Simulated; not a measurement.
## Electronic structure of TiAl3 in real space

Input

```
crystal:
  lattice:
    - [2.839677, 0.0, 0.0]
    - [0.0, 4.681264, 0.0]
    - [0.0, 0.0, 4.900742]
  atoms:
    - { symbol: Ti, position: [0.0, 0.5, 0.165916] }
    - { symbol: Al, position: [0.0, 0.0, 0.8359] }
    - { symbol: Al, position: [0.5, 0.0, 0.330912] }
    - { symbol: Al, position: [0.5, 0.5, 0.667271] }
hamiltonian:
  xc: pbesol
  pseudopotentials: { kind: paw }
kpoints:
  mp_grid: { grid: [9, 6, 6] }
  band_path:
    path:
      - [[0.0, 0.0, 0.0], [0.5, 0.0, 0.0], [0.5, 0.5, 0.0], [0.0, 0.5, 0.0], [0.0, 0.0, 0.0], [0.0, 0.0, 0.5], [0.5, 0.0, 0.5], [0.5, 0.5, 0.5], [0.0, 0.5, 0.5], [0.0, 0.0, 0.5]]
      - [[0.0, 0.5, 0.0], [0.0, 0.5, 0.5]]
      - [[0.5, 0.0, 0.5], [0.5, 0.0, 0.0]]
      - [[0.5, 0.5, 0.0], [0.5, 0.5, 0.5]]
    npoints: 14
scf:
  occupations: { method: fermi_dirac, width: 0.05 }
  n_extra_bands: 10
output:
  forces: true
  stress: true
  eigenvalues: true
  fatbands: true
  write_density: true
  write_potential: true
  elf: true
  volumetric_format: npy
```

Command:

```sh
dft run input.yaml --threads 2 --pin off --max-ram 5632MiB --backend cpu --events-out ev --progress --plain --runs-dir out
```

Below, planes, directions and counts refer to the conventional cell (a = 2.84 Å, b = 4.68 Å, c = 4.90 Å, α = 90.00°, β = 90.00°, γ = 90.00°).

Space group Pmm2; a cell that goes back to a database of computed crystals (as listed there, or changed since), not necessarily the ambient phase; computed pressure about −2 GPa in this cell.

All numbers below come from Kohn-Sham DFT of a periodic cell, PBEsol, built-in PAW.

The density is the valence pseudo-density of a PAW calculation; it isn't the true density close to the nuclei.

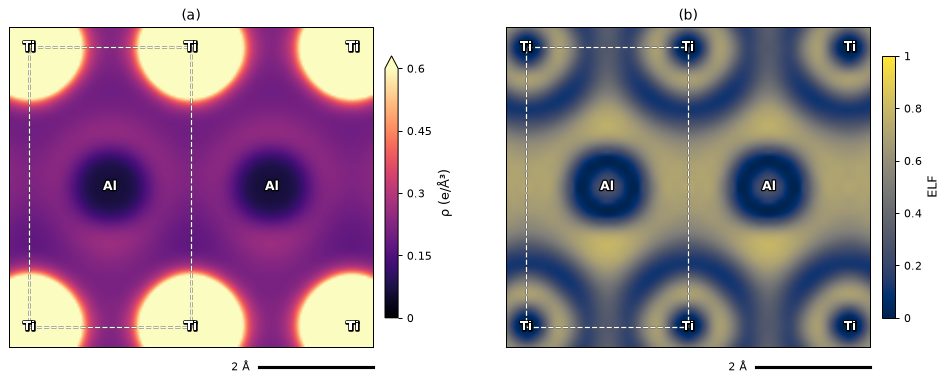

Figure 1. (a) valence charge density (pseudo); (b) ELF on the (010) plane of the conventional cell.

Q: Interpret the plot.

A: The section cuts through Ti and Al sites. Ti–Al (2.83 Å): ρ is about 0.21 e/Å³ halfway; the ELF is about 0.40 at the midpoint. Ti–Ti (2.84 Å): ρ is about 0.23 e/Å³ halfway; the ELF is about 0.30 at the midpoint. Between the atoms the lowest density in this plane is 0.17 e/Å³. The features right at Ti lie inside the PAW spheres, where the map follows smoothed inner orbitals and isn't to be read closely.

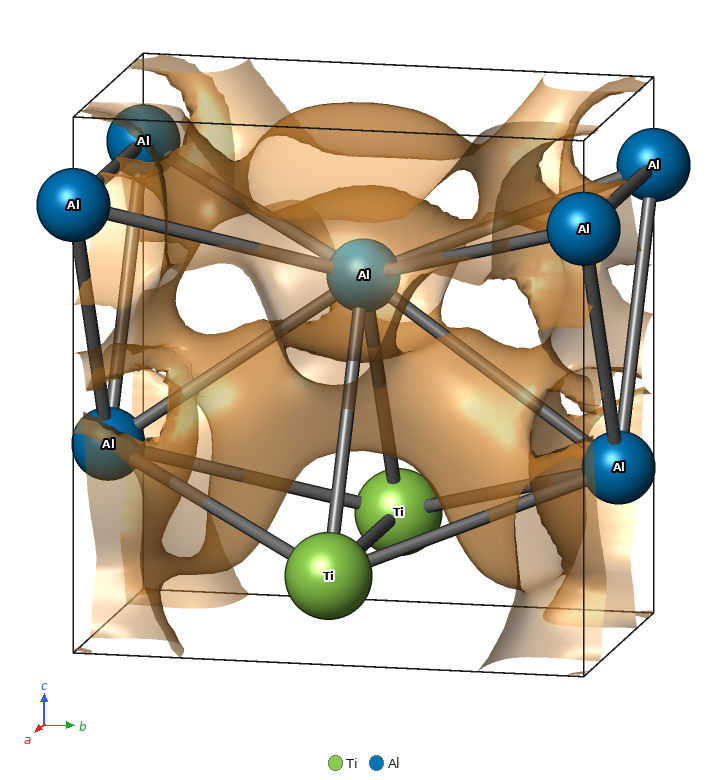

Figure 2. Isosurface of the electron localisation function at 0.55 (orange), seen slightly off an axis. Only the valence region is drawn (cores and ρ < 0.01 e/Å³ removed). Sticks mark near contacts.

Q: What do the ELF domains correspond to?

A: At this value the surface marks out one network that runs through the whole crystal, counted in one cell of 4 atoms. Any copies at cell faces, edges or corners count once. Profiles from the grid: Al–Al (2.81 Å): the ELF peaks at about 0.60 between the atoms.

Q: Does the calculation give a band gap?

A: It is gapless in this calculation (a metal or semimetal).

Time and hardware: the PBEsol band structure behind this (4 atoms in its input) took 23 s (wall time) on 2 threads of Arm Neoverse N1, with a peak memory of 0.41 GiB. The host was shared, so the time is rough. The program was a development build.
